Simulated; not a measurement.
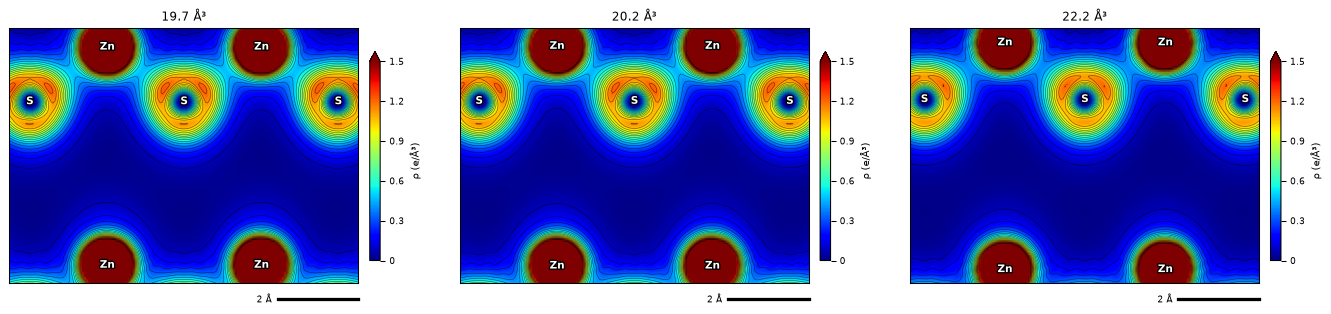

ZnS. The valence pseudo-density of cells scaled evenly to different volumes (given per atom above each panel), on the (011̄) plane of each (indices in the axes of the cell below), at one length scale and on one colour scale.

All numbers below come from an electronic-structure code, DFT PBE, scalar-relativistic, plane waves, PAW.

In a PAW calculation such maps are meaningful between the atoms, not at the nuclei.

The largest cell:

```
CELL_PARAMETERS angstrom
0.00000 2.80933 2.80933
2.80933 0.00000 2.80933
2.80933 2.80933 0.00000
ATOMIC_POSITIONS crystal
Zn 0.25000 0.25000 0.25000
S 0.00000 0.00000 0.00000
```

| volume (Å³/atom) | Zn–S contact in the plane (Å) | ρ at its midpoint (e/Å³) | pressure (GPa) | gap on the mesh (eV) | 
| --- | --- | --- | --- | --- |
| 19.73 | 2.340 | 0.512 | 1.6 | 2.11 | 
| 20.16 | 2.357 | 0.498 | 0.0 | 2.02 | 
| 21.37 | 2.403 | ? | ? | ? | 
| 22.17 | 2.433 | 0.437 | −5.3 | 1.62 | 

> What values belong in the row with question marks?

Over the known rows ln ρ falls by 1.71 per Å of Zn–S distance (a least-squares line), which gives 0.460 e/Å³ at 2.403 Å; the calculation gives 0.460 e/Å³. For the pressure, a straight line in volume between the neighbouring rows gives −3.2 GPa; the calculation gives −3.5, lower because pressure rises ever faster on compression. For the gap on the mesh, a straight line in volume between the neighbouring rows gives 1.78 eV; the calculation gives 1.77.

Wall time of the runs with 2 atoms in the input: PBE single point (3 runs), 3.8 to 3.9 s each on one thread; PBE cell relaxation, 7 s on 2 threads. They ran on Arm Neoverse V1. Launch command of the longest: `dft run input.yaml --threads 2 --pin off --max-ram 5120MiB --backend cpu --events-out ev --progress --plain --runs-dir out`. The times give a sense of scale, and aren't a controlled comparison. The hosts were shared with other jobs. The program was a development build.
